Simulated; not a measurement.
Consider VPt$_{2}$.

Space group Immm; not relaxed (largest force 0.4 eV/Å); the calculation finds a residual pressure of about 6 GPa at this fixed cell; spin-polarised. Spin-orbit coupling, left out here, splits and shifts the levels of such heavy elements, by tenths of an eV up to several eV.

```xyz
6
Lattice="2.7300 0.0000 0.0000 0.0000 3.8000 0.0000 0.0000 0.0000 8.3230" Properties=species:S:1:pos:R:3 pbc="T T T"
V     1.3650    1.9000    4.1615
V     0.0000    0.0000    0.0000
Pt    0.0000    0.0000    5.4849
Pt    1.3650    1.9000    1.3234
Pt    1.3650    1.9000    6.9996
Pt    0.0000    0.0000    2.8381
```

Theory: DFT PBE, scalar-relativistic, plane waves, PAW.

**Which states lie at the band edges, or at the Fermi level if it is a metal?**

The calculation finds no gap at the Fermi level. The states at the Fermi level: V 3d (65 %) and Pt 5d (30 %) by Löwdin projection on a minimal orbital set; in space V about 55 % and Pt about 45 %.

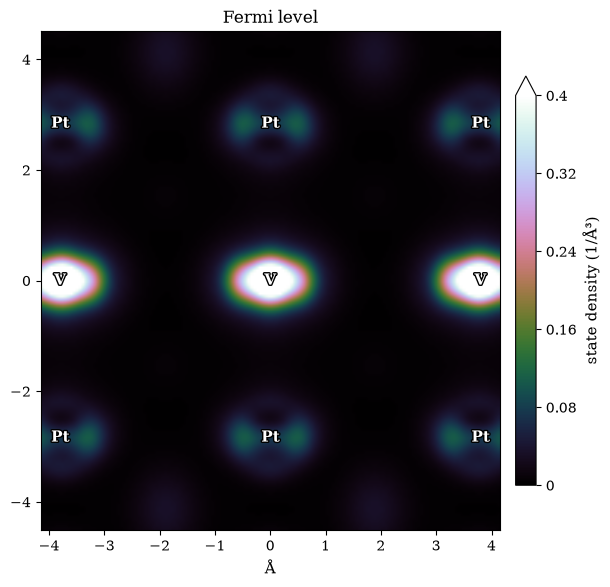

Computed densities of these states (window −0.25 to +0.25 eV about the Fermi level) on the (100) plane of the conventional cell.

Core electrons are frozen (PAW), so the fields are smoothed inside the atomic spheres.

Of two timed runs behind this (inputs of 3 atoms), the shorter needed 2.1 min of wall time and the longer 2.7 min, on 2 threads of Arm Neoverse N1. Launch command: `dft run input.yaml --threads 2 --pin off --max-ram 4096MiB --backend cpu --events-out ev --progress --plain --runs-dir out`. The hosts were shared, and the program was a development build.
